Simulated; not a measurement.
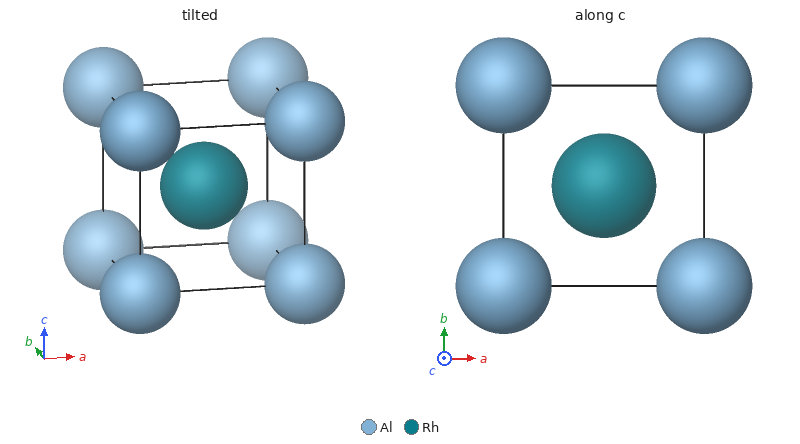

The figure gives a spheres-only picture of the atoms, viewed slightly off an axis and along the c axis. The outline marks the conventional unit cell.

Cell parameters: a = 2.98 Å, b = 2.98 Å, c = 2.98 Å, α = 90.00°, β = 90.00°, γ = 90.00°.

### Determine the stoichiometry.

AlRh. The cell holds 1 Al, 1 Rh, counting shared atoms by their share.

### State the space group and its number.

Pm-3m (No. 221), with Al on 1a and Rh on 1b.

### Name the structure type.

Caesium chloride (CsCl, B2) type.

The structure was taken from a structure listed in the Materials Project. Earlier steps of the study may have refined or changed the cell and positions. It went into a calculation with the program.

Cost: the PBE single point behind this (16 atoms in its input) took 3.5 s (wall time) on 4 threads of Arm Neoverse V1. The host was shared with other jobs. The program was a development build.
